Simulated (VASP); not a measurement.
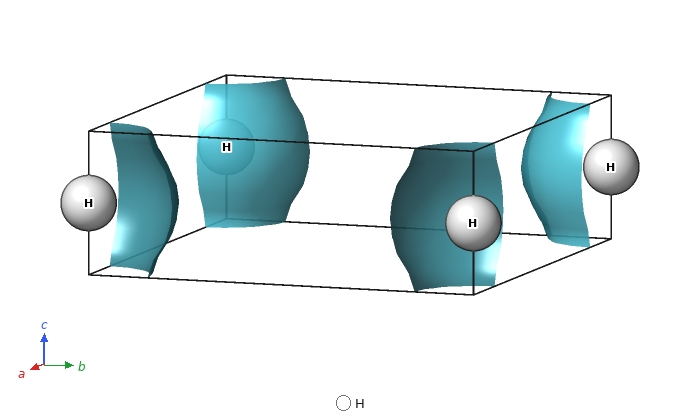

*H. Isosurface of the ELF at 0.9 (cyan), seen slightly off an axis. Core shells and regions of very low density are left out.*

Space group P4/mmm; a cell that goes back to a database of computed crystals (as listed there, or changed since), not necessarily the ambient phase; computed pressure about 5 GPa in this cell.

All numbers below come from Kohn-Sham DFT of a periodic cell, PBEsol, VASP PAW PBE potentials, recommended in VASP.

Core electrons are frozen (PAW), and the valence fields are smoothed inside the atomic spheres.

### What do the ELF domains correspond to?

At this value the surface marks out channels that run through the cell in one direction, counted in one cell of 1 atoms. Regions shared between cells count once. There are no localised bonds or lone pairs at this value. Profiles from the grid: H–H (0.95 Å): the ELF is about 0.95 at the midpoint.

Run time: the PBEsol single point behind this needed 8.2 s of wall time on one MPI rank of Intel Xeon Platinum 8488C (Sapphire Rapids). Launch command: `mpirun -np 1 vasp_std > vasp.out`. The host was shared with other jobs, which can slow a run.
